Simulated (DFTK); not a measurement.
Input file:

```
using DFTK
using PseudoPotentialData
using Unitful, UnitfulAtomic
using LinearAlgebra, Printf
include("save.jl")
disable_threading()

# lattice vectors are the columns
lattice = austrip(1u"Å") * [         3.192            0.0            0.0;
                      0.0          3.192            0.0;
                      0.0            0.0          3.192]
symbols   = [:Pt, :Ti]
positions = [[0.0, 0.0, 0.0],
             [0.5, 0.5, 0.5]]
pseudopotentials = PseudoFamily("dojo.nc.sr.pbesol.v0_4_1.standard.upf")
elements = Dict(s => ElementPsp(s, pseudopotentials) for s in unique(symbols))
atoms    = [elements[s] for s in symbols]

build_model(lattice, positions; symmetries=true) =
    model_DFT(lattice, atoms, positions;
              functionals=PBEsol(),
              temperature=austrip(0.05u"eV"),
              smearing=Smearing.FermiDirac(),
              symmetries)
Ecut  = 42.0  # hartree
kgrid = [8, 8, 8]
tol   = 1e-6
to_GPa = ustrip(uconvert(u"GPa", 1u"hartree/bohr^3"))

model = build_model(lattice, positions)
basis = PlaneWaveBasis(model; Ecut, kgrid)
display(basis)
scfres = self_consistent_field(basis;
                               tol,
                               nbandsalg=AdaptiveBands(model; n_bands_converge=20))
display(scfres.energies)
@printf "Fermi level: %.6f eV\n" ustrip(auconvert(u"eV", something(scfres.εF, NaN)))
forces = compute_forces_cart(scfres)
println("Forces (eV/Å)")
for (s, f) in zip(symbols, forces)
    @printf "%-3s %12.6f %12.6f %12.6f\n" s ustrip.(auconvert.(u"eV/Å", f))...
end
stress = compute_stresses_cart(scfres)
println("Stress (GPa)")
display(round.(stress * to_GPa; digits=4))
println("Levels at the first k-point (eV): ", round.(ustrip.(auconvert.(u"eV", scfres.eigenvalues[1][1:scfres.n_bands_converge])); digits=4))
save_scf!(scfres; forces, stress)
```

Run with:

```sh
julia --threads=1 run.jl
```

Below, planes, directions and counts refer to the conventional cell (a = 3.19 Å, b = 3.19 Å, c = 3.19 Å, α = 90.00°, β = 90.00°, γ = 90.00°).

Space group Pm-3m; computed pressure about −9 GPa in this cell.

All numbers below come from DFTK, Kohn-Sham DFT of a periodic cell, PBEsol, dojo.nc.sr.PBEsol.v0_4_1.standard.upf.

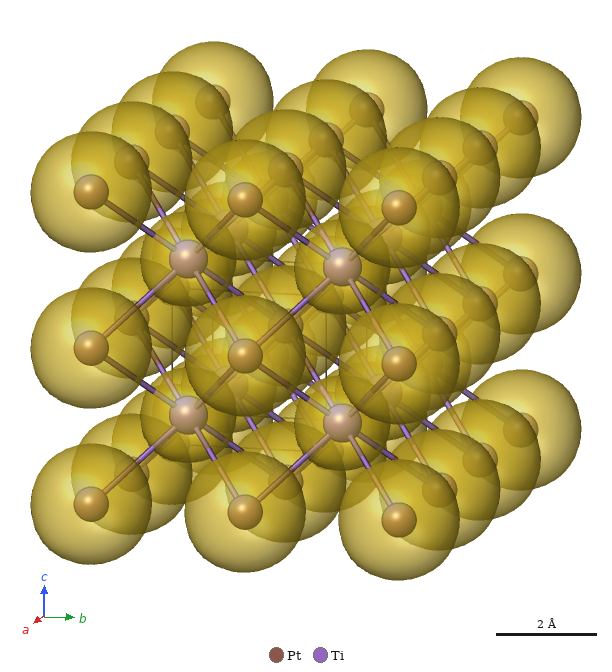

TiPt. Isosurface of the valence electron density at 0.4 e/Å³ (yellow), seen slightly off an axis. Sticks mark near contacts.

The density is the valence pseudo-density of a pseudopotential calculation; it isn't the true density close to the nuclei.

**What does this surface tell about the bonding?**

At this value the density breaks into separate islands; it holds about 85 % of the electrons treated as valence. It bridges none of the near contacts. It is pinched off along the sampled Ti–Pt (2.76 Å) contacts. On the grid the lowest density along these lines, outside the cores, is 0.28 e/Å³ (Ti–Pt, 2.76 Å).

Timing: the PBEsol single point behind this (2 atoms in its input) took 72 s of wall time on one thread of AMD EPYC 9R45 (Zen 5). The host was shared with other jobs, which can slow a run.
